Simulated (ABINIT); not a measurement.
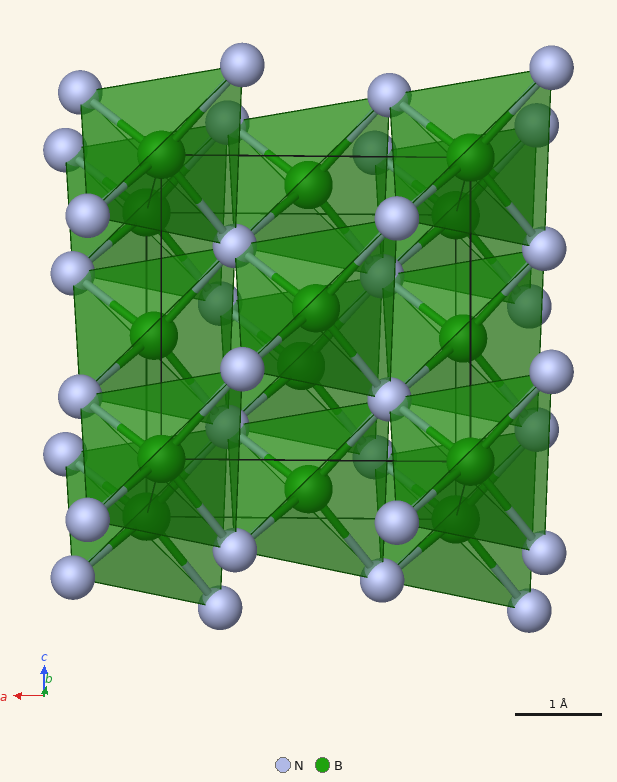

*The structure as given in the input (polyhedral view of the cell 4 times as large as that of the calculation, set on its symmetry axes, seen at an oblique angle; polyhedra are completed across the faces of the cell).*

Single-point calculation, with input and output: BN

System: BN (2 atoms in the cell).
Method: Kohn-Sham DFT of a periodic cell, r2SCAN, JTH PAW PBE v2.0, no spin polarisation (ABINIT 10.8.3).

The structure derives from a Materials Project entry.

What the program printed
```
.Version 10.8.3 of ABINIT
 Symmetries : space group F-4 3 m (#216); Bravais cF (face-center cubic)
================================================================================
 Values of the parameters that define the memory need of the present run
     intxc =       0    ionmov =       0      iscf =      17    lmnmax =       8
     lnmax =       4     mgfft =      24  mpssoang =       2    mqgrid =    3001
     natom =       2  nloc_mem =       2    nspden =       1   nspinor =       1
    nsppol =       1      nsym =      24    n1xccc =       1    ntypat =       2
    occopt =       3   xclevel =       2
       mpw =         639          nfft =       13824          nkpt =          10
 PAW method is used; the additional fine FFT grid is defined by:
   mgfftf=        32    nfftf =     32768
================================================================================
================================================================================

--------------------------------------------------------------------------------
------------- Echo of variables that govern the present computation ------------
--------------------------------------------------------------------------------
 -outvars: echo values of preprocessed input variables --------
            acell      1.0000000000E+00  1.0000000000E+00  1.0000000000E+00 Bohr
              amu      1.40067400E+01  1.08110000E+01
             ecut      3.00000000E+01 Hartree
              ixc     -497498
         kptrlatt        5    0    0      0    5    0      0    0    5
          kptrlen      2.42260112E+01
            natom           2
            nband           8
            ngfft          24      24      24
          ngfftdg          32      32      32
             nkpt          10
            nstep         100
             nsym          24
           ntypat           2
           occopt           3
        pawecutdg      5.20000000E+01 Hartree
         pawxcdev           0
           prtden           0
        prtebands           0
           prteig           0
          prtkden           1
            prtwf           0
            rprim      0.0000000000E+00  3.4260753537E+00  3.4260753537E+00
                       3.4260753537E+00  0.0000000000E+00  3.4260753537E+00
                       3.4260753537E+00  3.4260753537E+00  0.0000000000E+00
          spgroup         216
           tolvrs      1.00000000E-07
           tsmear      1.83746611E-03 Hartree
            typat      1  2
          usekden           1
           useylm           1
           xangst      9.0650049939E-01  9.0650049939E-01  9.0650049939E-01
                       0.0000000000E+00  0.0000000000E+00  0.0000000000E+00
            xcart      1.7130376768E+00  1.7130376768E+00  1.7130376768E+00
                       0.0000000000E+00  0.0000000000E+00  0.0000000000E+00
             xred      2.5000000000E-01  2.5000000000E-01  2.5000000000E-01
                       0.0000000000E+00  0.0000000000E+00  0.0000000000E+00
            znucl        7.00000    5.00000

================================================================================

 chkinp: Checking input parameters for consistency.

================================================================================
== DATASET  1 ==================================================================

--- !DatasetInfo
iteration_state: {dtset: 1, }
dimensions: {natom: 2, nkpt: 10, mband: 8, nsppol: 1, nspinor: 1, nspden: 1, mpw: 639, }
cutoff_energies: {ecut:  30.0, pawecutdg:  52.0, }
electrons: {nelect:   8.00000000E+00, charge:   0.00000000E+00, occopt:   3.00000000E+00, tsmear:   1.83746611E-03, }
meta: {optdriver: 0, ionmov: 0, optcell: 0, iscf: 17, paral_kgb: 0, }
...

 Real(R)+Recip(G) space primitive vectors, cartesian coordinates (Bohr,Bohr^-1):
 R(1)=  0.0000000  3.4260754  3.4260754  G(1)= -0.1459396  0.1459396  0.1459396
 R(2)=  3.4260754  0.0000000  3.4260754  G(2)=  0.1459396 -0.1459396  0.1459396
 R(3)=  3.4260754  3.4260754  0.0000000  G(3)=  0.1459396  0.1459396 -0.1459396
 Unit cell volume ucvol=  8.0430492E+01 bohr^3
 Angles (23,13,12)=  6.00000000E+01  6.00000000E+01  6.00000000E+01 degrees

 Coarse grid specifications (used for wave-functions):

 getcut: wavevector=  0.0000  0.0000  0.0000  ngfft=  24  24  24
         ecut(hartree)=     30.000   => boxcut(ratio)=   2.00897

 Fine grid specifications (used for densities):

 getcut: wavevector=  0.0000  0.0000  0.0000  ngfft=  32  32  32
         ecut(hartree)=     52.000   => boxcut(ratio)=   2.03456

--- Pseudopotential description ------------------------------------------------
- pspini: atom type   1  psp file is ./N.GGA_PBE-JTH.xml
 Pseudopotential format is: paw10
 basis_size (lnmax)=  4 (lmn_size=  8), orbitals=   0   0   1   1
 Spheres core radius: rc_sph= 1.20497474
 Shapefunction is SIN type: shapef(r)=[sin(pi*r/rshp)/(pi*r/rshp)]**2
 Radius for shape functions =  1.00243812
 Compensation charge density is not taken into account in XC energy/potential

- pspini: atom type   2  psp file is ./B.GGA_PBE-JTH.xml
 Pseudopotential format is: paw10
 basis_size (lnmax)=  4 (lmn_size=  8), orbitals=   0   0   1   1
 Spheres core radius: rc_sph= 1.70616958
 Shapefunction is SIN type: shapef(r)=[sin(pi*r/rshp)/(pi*r/rshp)]**2
 Radius for shape functions =  1.40269776
 Compensation charge density is not taken into account in XC energy/potential

   5.83076110E+01                                ecore*ucvol(ha*bohr**3)
--------------------------------------------------------------------------------

================================================================================

--- !BeginCycle
iteration_state: {dtset: 1, }
solver: {iscf: 17, nstep: 100, nline: 4, wfoptalg: 10, }
tolerances: {tolvrs: 1.00E-07, }
...

     iter   Etot(hartree)      deltaE(h)  residm     nres2
 ETOT  1  -12.678772870507    -1.268E+01 6.675E-02 1.891E+01
 ETOT  2  -12.615152069657     6.362E-02 4.001E-03 2.529E+00
 ETOT  3  -12.614763956219     3.881E-04 1.055E-03 3.406E-01
 ETOT  4  -12.614651552742     1.124E-04 6.191E-05 2.784E-03
 ETOT  5  -12.614664111348    -1.256E-05 5.758E-06 6.364E-04
 ETOT  6  -12.614663974041     1.373E-07 7.683E-07 5.632E-06
 ETOT  7  -12.614663991668    -1.763E-08 1.703E-07 3.843E-07
 ETOT  8  -12.614663992956    -1.287E-09 1.922E-08 2.576E-08

 At SCF step    8       nres2   =  2.58E-08 < tolvrs=  1.00E-07 =>converged.

Result for kinetic energy density :

--------------------------------------------------------------------------------
 Total kinetic energy density [Ha/Bohr^3]
)     Maximum=    2.8180E+00  at reduced coord.    0.2500    0.2500    0.2500
)     Minimum=    1.2229E-02  at reduced coord.    0.7500    0.7500    0.7500
   Integrated=    7.9142E+00
--------------------------------------------------------------------------------

 Cartesian components of stress tensor (hartree/bohr^3)
  sigma(1 1)=  6.52964556E-05  sigma(3 2)=  0.00000000E+00
  sigma(2 2)=  6.52964556E-05  sigma(3 1)=  0.00000000E+00
  sigma(3 3)=  6.52964556E-05  sigma(2 1)=  0.00000000E+00

--- !ResultsGS
iteration_state: {dtset: 1, }
comment   : Summary of ground state results
lattice_vectors:
- [  0.0000000,   3.4260754,   3.4260754, ]
- [  3.4260754,   0.0000000,   3.4260754, ]
- [  3.4260754,   3.4260754,   0.0000000, ]
lattice_lengths: [   4.84520,    4.84520,    4.84520, ]
lattice_angles: [ 60.000,  60.000,  60.000, ] # degrees, (23, 13, 12)
lattice_volume:   8.0430492E+01
convergence: {deltae: -1.287E-09, res2:  2.576E-08, residm:  1.922E-08, diffor: null, }
etotal    :  -1.26146640E+01
entropy   :   0.00000000E+00
fermie    :   4.46772896E-01
cartesian_stress_tensor: # hartree/bohr^3
- [  6.52964556E-05,   0.00000000E+00,   0.00000000E+00, ]
- [  0.00000000E+00,   6.52964556E-05,   0.00000000E+00, ]
- [  0.00000000E+00,   0.00000000E+00,   6.52964556E-05, ]
pressure_GPa:  -1.9211E+00
xred      :
- [  2.5000E-01,   2.5000E-01,   2.5000E-01,  N]
- [  0.0000E+00,   0.0000E+00,   0.0000E+00,  B]
cartesian_forces: # hartree/bohr
- [ -0.00000000E+00,  -0.00000000E+00,  -0.00000000E+00, ]
- [ -0.00000000E+00,  -0.00000000E+00,  -0.00000000E+00, ]
force_length_stats: {min:   0.00000000E+00, max:   0.00000000E+00, mean:   0.00000000E+00, }
...

 Integrated electronic density in atomic spheres:
 ------------------------------------------------
 Atom  Sphere_radius  Integrated_density
    1        1.20497          2.72532063
    2        1.70617          2.02406131

================================================================================

 ----iterations are completed or convergence reached----

 Mean square residual over all n,k,spin=   46.586E-11; max=  19.220E-09
 reduced coordinates (array xred) for    2 atoms
       0.250000000000      0.250000000000      0.250000000000
       0.000000000000      0.000000000000      0.000000000000
 rms dE/dt=  0.0000E+00; max dE/dt=  0.0000E+00; dE/dt below (all hartree)
    1       0.000000000000      0.000000000000      0.000000000000
    2       0.000000000000      0.000000000000      0.000000000000

 cartesian coordinates (angstrom) at end:
    1      0.90650049939226     0.90650049939226     0.90650049939226
    2      0.00000000000000     0.00000000000000     0.00000000000000

 cartesian forces (hartree/bohr) at end:
    1     -0.00000000000000    -0.00000000000000    -0.00000000000000
    2     -0.00000000000000    -0.00000000000000    -0.00000000000000
 frms,max,avg= 0.0000000E+00 0.0000000E+00   0.000E+00  0.000E+00  0.000E+00 h/b

 cartesian forces (eV/Angstrom) at end:
    1     -0.00000000000000    -0.00000000000000    -0.00000000000000
    2     -0.00000000000000    -0.00000000000000    -0.00000000000000
 frms,max,avg= 0.0000000E+00 0.0000000E+00   0.000E+00  0.000E+00  0.000E+00 e/A
 length scales=  1.000000000000  1.000000000000  1.000000000000 bohr
              =  0.529177210544  0.529177210544  0.529177210544 angstroms
 Fermi (or HOMO) energy (hartree) =   0.44677   Average Vxc (hartree)=  -0.49752
 Eigenvalues (hartree) for nkpt=  10  k points:
 kpt#   1, nband=  8, wtk=  0.00800, kpt=  0.0000  0.0000  0.0000 (reduced coord)
  -0.47074    0.30877    0.30877    0.30877    0.65614    0.65614    0.65614    0.70773
      occupation numbers for kpt#   1
   2.00000    2.00000    2.00000    2.00000    0.00000    0.00000    0.00000    0.00000
 prteigrs : prtvol=0 or 1, do not print more k-points.

--- !EnergyTerms
iteration_state     : {dtset: 1, }
comment             : Components of total free energy in Hartree
kinetic             :  7.91418316256839E+00
hartree             :  1.83960890177486E+00
xc                  : -3.83749242936507E+00
Ewald energy        : -1.31304314006389E+01
psp_core            :  7.24944099992149E-01
local_psp           : -7.79418515207803E+00
PAW spherical_terms :  1.66870209618427E+00
internal            : -1.26146707215624E+01
'-kT*entropy'       :  6.26635405992691E-16
total_energy        : -1.26146707215624E+01
total_energy_eV     : -3.43262677370301E+02
...

--- !EnergyTermsDC
iteration_state     : {dtset: 1, }
comment             : '"Double-counting" decomposition of free energy'
band_energy         :  4.97106789142979E-02
Ewald energy        : -1.31304314006389E+01
psp_core            :  7.24944099992149E-01
xc_dc               : -8.00419486479814E-01
PAW spherical_terms :  5.41532115256658E-01
internal            : -1.26146639929556E+01
'-kT*entropy'       :  6.26635405992691E-16
total_energy_dc     : -1.26146639929556E+01
total_energy_dc_eV  : -3.43262494275585E+02
...

--- !EnergyTermsWithPAWCore
iteration_state     : {dtset: 1, }
comment             : 'Components of total free energy, including PAW core contributions'
Total energy        : -7.97595900158404E+01
Total energy DC     : -7.97595832872336E+01
Total energy (eV)   : -2.17036901074212E+03
Total energy DC (eV): -2.17036882764741E+03
...

 Cartesian components of stress tensor (hartree/bohr^3)
  sigma(1 1)=  6.52964556E-05  sigma(3 2)=  0.00000000E+00
  sigma(2 2)=  6.52964556E-05  sigma(3 1)=  0.00000000E+00
  sigma(3 3)=  6.52964556E-05  sigma(2 1)=  0.00000000E+00

-Cartesian components of stress tensor (GPa)         [Pressure= -1.9211E+00 GPa]
- sigma(1 1)=  1.92108805E+00  sigma(3 2)=  0.00000000E+00
- sigma(2 2)=  1.92108805E+00  sigma(3 1)=  0.00000000E+00
- sigma(3 3)=  1.92108805E+00  sigma(2 1)=  0.00000000E+00

== END DATASET(S) ==============================================================
================================================================================

 -outvars: echo values of variables after computation  --------
            acell      1.0000000000E+00  1.0000000000E+00  1.0000000000E+00 Bohr
           etotal     -1.2614663993E+01
            fcart     -0.0000000000E+00 -0.0000000000E+00 -0.0000000000E+00
                      -0.0000000000E+00 -0.0000000000E+00 -0.0000000000E+00
            rprim      0.0000000000E+00  3.4260753537E+00  3.4260753537E+00
                       3.4260753537E+00  0.0000000000E+00  3.4260753537E+00
                       3.4260753537E+00  3.4260753537E+00  0.0000000000E+00
           strten      6.5296455609E-05  6.5296455609E-05  6.5296455609E-05
                       0.0000000000E+00  0.0000000000E+00  0.0000000000E+00
           xangst      9.0650049939E-01  9.0650049939E-01  9.0650049939E-01
                       0.0000000000E+00  0.0000000000E+00  0.0000000000E+00
             xred      2.5000000000E-01  2.5000000000E-01  2.5000000000E-01
                       0.0000000000E+00  0.0000000000E+00  0.0000000000E+00
 Calculation completed.
```

This output came from the following input.

The input
```
# Pseudopotentials
pp_dirpath "./"
pseudos "N.GGA_PBE-JTH.xml, B.GGA_PBE-JTH.xml"

# Structure
acell 3*1.0
rprim
     0.0000000000     3.4260753537     3.4260753537
     3.4260753537     0.0000000000     3.4260753537
     3.4260753537     3.4260753537     0.0000000000
ntypat 2
znucl 7 5
natom 2
typat 1 2
xred
     0.2500000000     0.2500000000     0.2500000000
     0.0000000000     0.0000000000     0.0000000000

# Plane-wave basis
ecut 30.0
pawecutdg 52.0

# k points
kptopt 1
ngkpt 5 5 5
nshiftk 1
shiftk 0.0 0.0 0.0

# Exchange and correlation
ixc -497498
usekden 1
pawxcdev 0

# Bands and occupations
nband 8
occopt 3
tsmear 0.05 eV

# SCF cycle
nstep 100
tolvrs 1.0e-7

# Output
iomode 3
prtwf 0
prtden 0
prteig 0
prtebands 0
```

Command:
```bash
abinit run.abi > log 2>&1
```

Key numbers

- outcome: converged
- space group (tolerance 0.01 Å): F-43m (216)
- electrons treated: 8
- free energy: −343.2625 eV
- Fermi energy: 12.157 eV
- gap on the k-point mesh: 5.44 eV
- pressure: −1.92 GPa
- largest force (length of the vector): under 0.001 eV/Å
- hardware: 1 thread of Arm Neoverse V2, 24 GiB of memory available, shared host
- wall time: 9.8 s
- peak memory: 0.09 GiB
